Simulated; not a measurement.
```cif
data_structure
_symmetry_space_group_name_H-M 'P 1'
_symmetry_Int_Tables_number 1
_cell_length_a 7.0894
_cell_length_b 7.0894
_cell_length_c 4.3748
_cell_angle_alpha 90.000
_cell_angle_beta 90.000
_cell_angle_gamma 90.000
_cell_volume 219.88
loop_
_atom_site_label
_atom_site_type_symbol
_atom_site_fract_x
_atom_site_fract_y
_atom_site_fract_z
_atom_site_occupancy
K1 K 0.00000 0.50000 0.50000 1
K2 K 0.50000 0.00000 0.50000 1
Pd1 Pd 0.00000 0.00000 0.00000 1
Cl1 Cl 0.22203 0.22203 0.00000 1
Cl2 Cl 0.77797 0.22203 0.00000 1
Cl3 Cl 0.77797 0.77797 0.00000 1
Cl4 Cl 0.22203 0.77797 0.00000 1
```

Space group P4/mmm; changed on purpose from its base cell (strained and moved within the space group); not relaxed (largest force 1.0 eV/Å).

Method: DFT PBEsol, scalar-relativistic, plane waves, PAW.

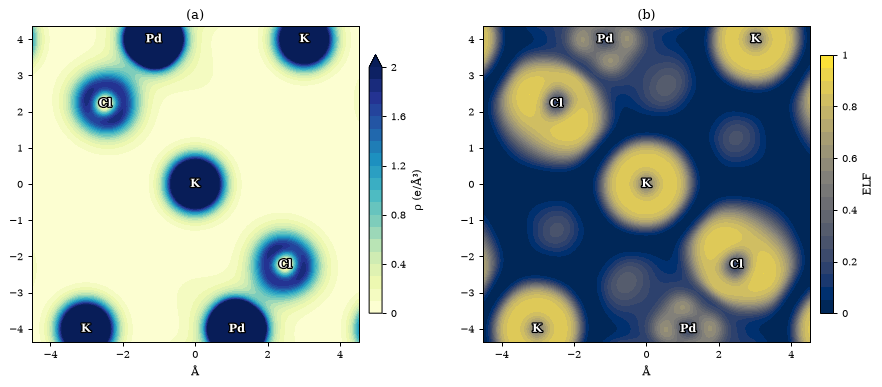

K$_{2}$PdCl$_{4}$. (a) valence electron density; (b) electron localisation function on the (111) plane of the conventional cell.

In a PAW calculation such maps are meaningful between the atoms, not at the nuclei.

### Describe what can be read from this map.

- Atoms in the plane: K, Pd and Cl.
- Pd–Cl (2.23 Å): ρ at the midpoint is about 0.74 e/Å³; the ELF peaks at about 0.85 in the valence shell of Cl, 0.8 Å from its nucleus, and is about 0.35 at the midpoint.
- K–Cl (3.34 Å): ρ at the midpoint is about 0.06 e/Å³; the ELF is about 0.05 at the midpoint: a closed-shell, largely ionic contact.
- The density dies away to nearly zero in the voids.
- The features right at K and Pd lie inside the PAW spheres, where the map follows smoothed inner orbitals and isn't to be read closely.

### Does the calculation give a band gap?

It is gapped, with a Kohn–Sham gap of 2.0 eV on the k-point mesh, an upper bound to the gap of this method.

Run time: the PBEsol single point behind this (7 atoms in its input) took 11 s of wall time on one thread (processor not recorded). Launch command: `dft run input.yaml --threads 1 --pin off --max-ram 2560MiB --backend cpu --events-out ev --progress --plain --runs-dir out`. The program was a development build.
